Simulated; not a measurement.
## Run report: C24Cl, single-point calculation (part 1 of 3)

System: C24Cl (slab, 25 atoms in the cell).
Method: DFT PBE+D3(BJ), scalar-relativistic, plane waves, PAW, PAW set soft_1, spin-polarised.

The structure derives from an entry of the Crystallography Open Database. Figures and captions count atoms from 1; the log counts them from 0 in places.

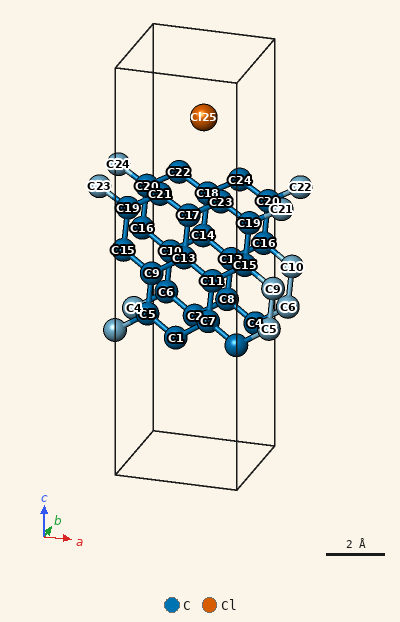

The input geometry (ball-and-stick view of the cell of the calculation, with the vacuum cut short, seen slightly off an axis; neighbours outside the cell are drawn fainter; atoms are numbered from 1 in the order of the input). An atom can appear more than once, as a periodic image.

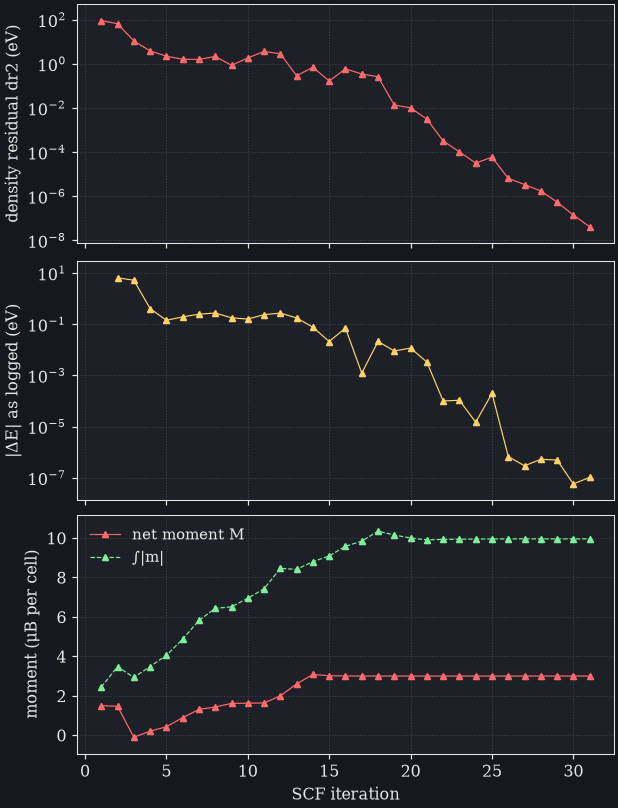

Convergence of the self-consistent field: density residual dr2, size of the energy change and magnetic moment against the SCF iteration. The residual falls unevenly and jumps up by a factor of two or more 3 times on the way down. The net moment goes from 1.5 to 3.0 μB per cell, with excursions between −0.1 and 3.1 on the way.

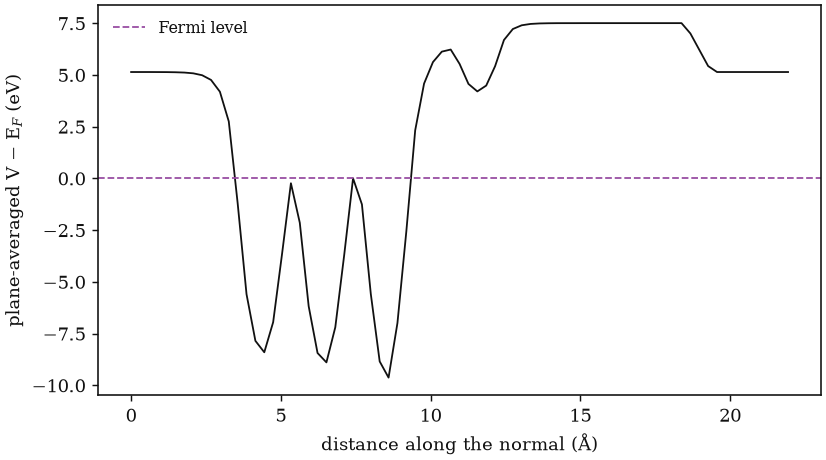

Plane average of the electrostatic potential energy of an electron across the cell, from the Fermi level. The vacuum level lies 7.51 eV above the Fermi level on the upper side and 5.14 eV on the lower.

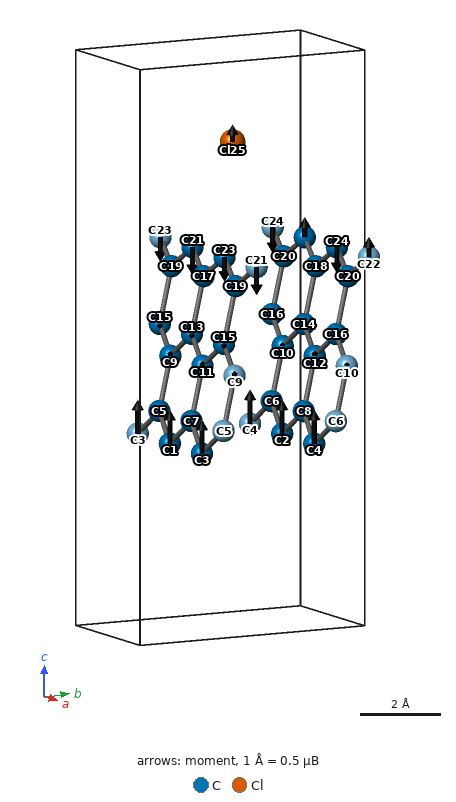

Magnetic moments of the sites as black arrows (ball-and-stick view of the cell of the calculation, with the vacuum cut short, seen slightly off an axis; neighbours outside the cell are drawn fainter; atoms are numbered from 1 in the order of the input); small moments hardly show. The run is collinear, so the axis drawn is arbitrary. Site moments: C2, C4 (0.44 μB); C1, C3 (0.43 μB); C21 (−0.36 μB); C24 (−0.33 μB); C23 (−0.32 μB); C22 (0.26 μB); Cl25 (0.22 μB), among others. They are counted near the atoms and needn't add up to the moment of the cell.

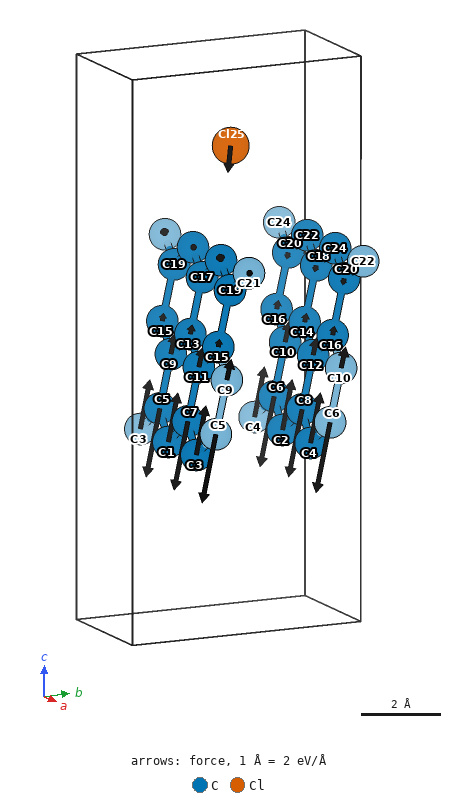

Forces on the atoms as black arrows (ball-and-stick view of the cell of the calculation, with the vacuum cut short, seen slightly off an axis; neighbours outside the cell are drawn fainter; atoms are numbered from 1 in the order of the input); the smallest are left out. The largest act on C6 (3.73 eV/Å); C7 (3.64 eV/Å); C5 (3.63 eV/Å); C8 (3.58 eV/Å), among others. The geometry is not a stationary point of this energy.

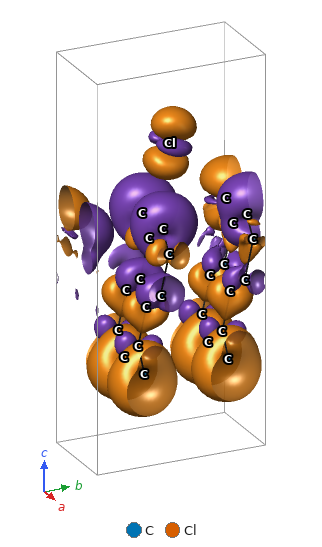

Isosurfaces of the spin density at +0.03 (orange) and −0.03 e/Å³ (purple), seen slightly off an axis. Sticks mark near contacts. The largest spin moments sit on C: +0.4 μB (×4) and −0.3 μB (×3) in one cell of 25 atoms: ferrimagnetic. The cell of the calculation (25 atoms) carries 3.0 μB net. In a PAW calculation such maps are meaningful between the atoms, not at the nuclei.

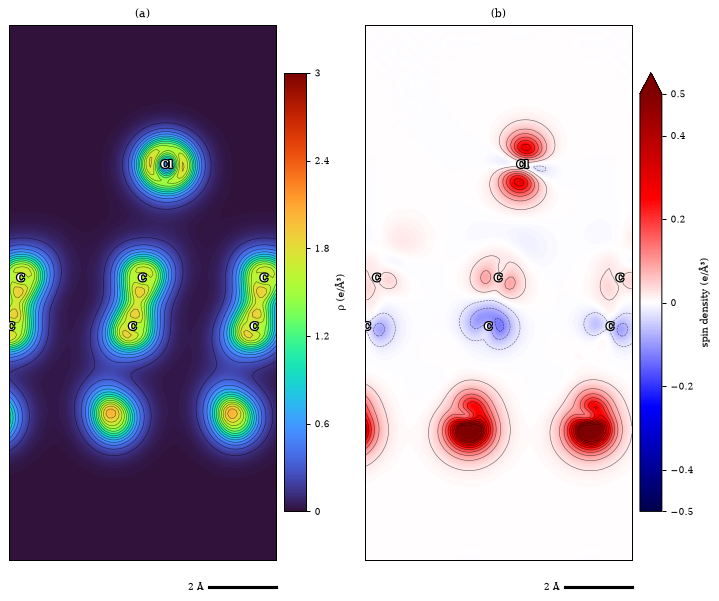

(a) valence electron density; (b) magnetisation density (up minus down) on the (11̄0) plane of the calculation cell, a cut from vacuum to vacuum. C–C (1.49 Å): ρ is about 1.7 e/Å³ halfway. The density dies away to nearly zero in the vacuum. The largest spin moments sit on C: +0.4 μB (×4) and −0.3 μB (×3) in one cell of 25 atoms: ferrimagnetic. The cell of the calculation (25 atoms) carries 3.0 μB net.

These pictures come from the run below.

Input
```yaml
crystal:
  lattice:
    - [4.9299148964, 0.0, 0.0]
    - [-2.4649574482, 6.8655575602, 0.0]
    - [0.0, 0.0, 22.2276614583]
  atoms:
    - { symbol: C, position: [0.4018120009, 0.3036240018, 0.179955953] }
    - { symbol: C, position: [0.4018120009, 0.8036240018, 0.179955953] }
    - { symbol: C, position: [0.9018120009, 0.3036240018, 0.179955953] }
    - { symbol: C, position: [0.9018120009, 0.8036240018, 0.179955953] }
    - { symbol: C, position: [0.1626401228, 0.3252802456, 0.2112622661] }
    - { symbol: C, position: [0.1626401228, 0.8252802456, 0.2112622661] }
    - { symbol: C, position: [0.6626401228, 0.3252802456, 0.2112622661] }
    - { symbol: C, position: [0.6626401228, 0.8252802456, 0.2112622661] }
    - { symbol: C, position: [0.1840380628, 0.3680761257, 0.2739087028] }
    - { symbol: C, position: [0.1840380628, 0.8680761256, 0.2739087028] }
    - { symbol: C, position: [0.6840380628, 0.3680761257, 0.2739087028] }
    - { symbol: C, position: [0.6840380628, 0.8680761256, 0.2739087028] }
    - { symbol: C, position: [0.444737235, 0.3894666462, 0.304421077] }
    - { symbol: C, position: [0.444737235, 0.8894666462, 0.304421077] }
    - { symbol: C, position: [0.944737235, 0.3894666462, 0.304421077] }
    - { symbol: C, position: [0.944737235, 0.8894666462, 0.304421077] }
    - { symbol: C, position: [0.4674579781, 0.4348943653, 0.3699089481] }
    - { symbol: C, position: [0.4674579781, 0.9348943653, 0.3699089481] }
    - { symbol: C, position: [0.9674579781, 0.4348943653, 0.3699089481] }
    - { symbol: C, position: [0.9674579781, 0.9348943653, 0.3699089481] }
    - { symbol: C, position: [0.2271533363, 0.4542695608, 0.3971475576] }
    - { symbol: C, position: [0.2271533363, 0.9542695608, 0.3971475576] }
    - { symbol: C, position: [0.7271533363, 0.4542695608, 0.3971475576] }
    - { symbol: C, position: [0.7271533363, 0.9542695608, 0.3971475576] }
    - { symbol: Cl, position: [0.5604866696, 0.5376028941, 0.5231167246], spin: 1.0 }
basis:
  ecutwfc: 420
kpoints:
  mp_grid: { grid: [6, 4, 1] }
hamiltonian:
  xc: pbe
  pseudopotentials: { kind: paw, paw: { folder: soft_1 } }
  dispersion: d3bj
scf:
  occupations: { method: gaussian, width: 0.05 }
output:
  forces: true
  eigenvalues: true
  populations: true
  write_density: true
  write_potential: true
  elf: true
  volumetric_format: npy
magnetization:
  spin_polarized: true
efield:
  axis: 3
  dipole_correction: true
  ramp_width: 0.04
```

Launch command:
```bash
dft run input.yaml --threads 4 --pin off --max-ram 12288MiB --backend cpu --events-out ev --progress --plain --runs-dir out
```

What the program printed
```
Engine: dft, aarch64-unknown-linux-gnu
Pseudopotentials: kind: paw
Pseudopotential: C, paw, valence charge 4, recommended cutoff 420 eV (normal), [file]
Pseudopotential: Cl, paw, valence charge 7, recommended cutoff 420 eV (normal), [file]
Functional definition: PBE
  parameter kappa = 0.804
  parameter beta = 0.06672455060314922
  exchange = pbe_x(kappa = kappa, mu = beta*pi^2/3)
  correlation = pbe_c(beta = beta)
Crystal: 25 atoms, lattice volume = 752.331 Å³
Basis set: ecut = 420 eV, 14697 PW (Γ), exchange–correlation on 72×100×300 points (8 copies of the dense FFT grid, shifted against one another)
Bands: 77, of which v1, the nominal top of the filled ones, is band 52 counted from 1 (51 counted from 0)
Symmetry: 1 space group operations
k-points: 14 of 24 (time reversal used)
Non-local potential: C, projectors of the file, l = 0: 2, l = 1: 2, l = 2: 1
Non-local potential: Cl, projectors of the file, l = 0: 2, l = 1: 2, l = 2: 1
PAW form: soft (Blöchl's): semilocal exchange-correlation on the pseudo side does not see the compensation charge
PAW one-centre angular grid: C, 110 points (default); XC on 64 Gauss nodes
PAW one-centre angular grid: Cl, 110 points (default); XC on 64 Gauss nodes
Starting moments: Σ|m| = 1 μB on 1 of 25 sites
Initial wavefunctions: pseudopotential atomic-orbital guess
Functional: x = pbe(κ = 0.804, μ = 0.2195149727645171), c = pbe(β = 0.06672455060314922)
```

Timing: a run of the PBE+D3(BJ) single point behind this (25 atoms in its input) needed 1.7 min of wall time on 4 threads of Arm Neoverse V2, with a peak memory of 2.1 GiB. The host was shared, so the time is rough. The program was a development build.
